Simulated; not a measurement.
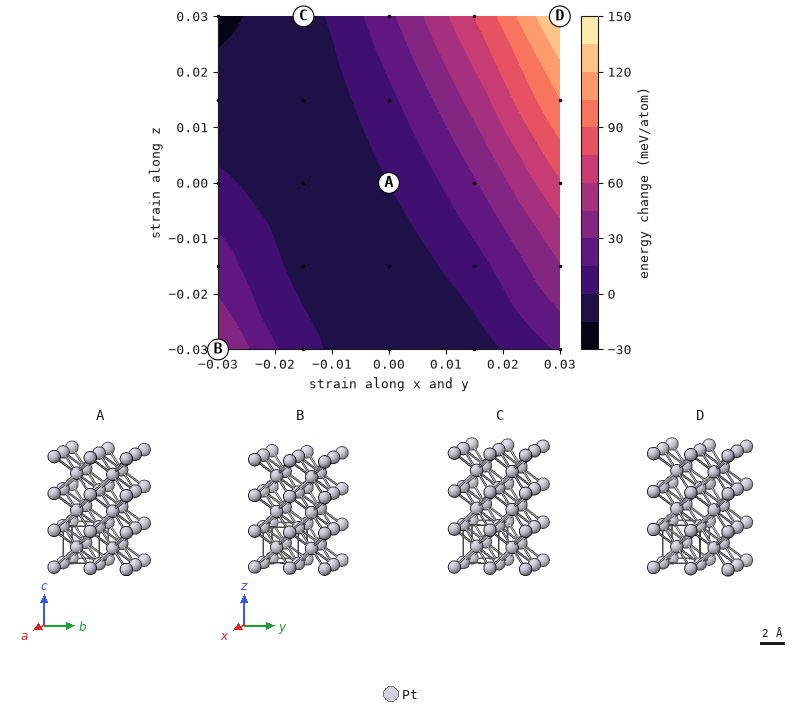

Energy scan for solid Pt (Im-3m), in which the cell is strained equally along x and y and separately along z, with the atoms kept at their fractional coordinates. x, y and z are the Cartesian axes of the input. The map is interpolated between the computed points (dots). The lettered frames are marked on it. Style: ball-and-stick. Shown: the conventional cell (2 times the calculation's cell), repeated 2 × 2 × 3 with one cell outlined, slightly off an axis. Lengths and directions refer to the drawn axes.

Computed with an electronic-structure code, DFT r2SCAN, scalar-relativistic, plane waves, PAW. (plane-wave cutoff 500 eV; k-point mesh 22 × 22 × 22; occupations gaussian; smearing width 0.15 eV; no spin polarisation). Energies (free energies at the smearing named) are counted from the cell as listed in its source, which wasn't relaxed.

Q: What does the map show?

A: In pairs of (strain along x and y; strain along z): the lowest computed point lies at (−0.030, 0.030) (−18.6 meV/atom), the highest at (0.030, 0.030) (137.8 meV/atom). It lies on the edge of the grid, so the true minimum may be outside the range scanned. The pressure runs from −21.8 GPa at (0.030, 0.030) to 19.8 GPa at (−0.030, −0.030). The frames lie at A (0.000, 0.000): 0.0 meV/atom, B (−0.030, −0.030): 46.9 meV/atom, C (−0.015, 0.030): −5.7 meV/atom, D (0.030, 0.030): 137.8 meV/atom.

Time and hardware: 24 of the runs behind this (r2SCAN single point) took 15 to 55 s of wall time each (median 40 s), on one thread of Intel Xeon at 2.5 GHz (Skylake/Cascade Lake). Launch command: `dft run input.yaml --threads 1 --pin off --max-ram 2560MiB --backend cpu --events-out ev --progress --plain --runs-dir out`. The hosts were shared with other jobs. The program was a development build.
